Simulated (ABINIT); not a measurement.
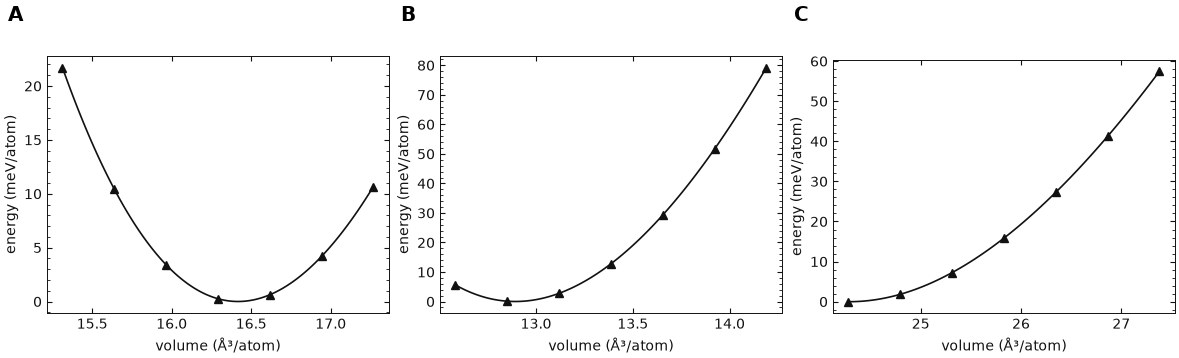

Each panel shows the energy against volume for one of these solids: AlRu, Pm-3m (No. 221); BeSe, F-43m (No. 216); CaSe, Fm-3m (No. 225).

Calculation (ABINIT 10.8.3): plane-wave DFT, no spin polarisation; energies at scaled volumes of the given cell, shape and fractions fixed, counted from the fit's minimum, third-order Birch-Murnaghan fit. Level: LDA.

Q: Match the panels to the solids.

A: A is BeSe (energy from 0.26 meV/atom to 21.71 meV/atom, V0 16.42 Å³/atom, B0 83.9 GPa); B is AlRu (energy from 0.08 meV/atom to 79.24 meV/atom, V0 12.89 Å³/atom, B0 231 GPa); C is CaSe (energy from 0.00 meV/atom to 57.42 meV/atom, V0 24.29 Å³/atom, B0 58.2 GPa).

For AlRu, limits of the calculation: pressures at fixed basis lie under the slope of the energies.

For BeSe, limits of the calculation: pressures at fixed basis lie under the slope of the energies.

For CaSe, limits of the calculation: the fit and the printed pressures may not fully agree, or the minimum may lie near the end of the range; pressures at fixed basis lie under the slope of the energies.

Run times: 3 timed runs behind this (LDA equation of state; inputs of 2 atoms) needed 24 to 47 s of wall time each, on 1 to 4 threads or MPI ranks of AMD EPYC 7R43 (Zen 3) or Arm Neoverse V2. Launch command of the longest: `abinit run.abi > log 2>&1`. The hosts were shared, so the times are rough.
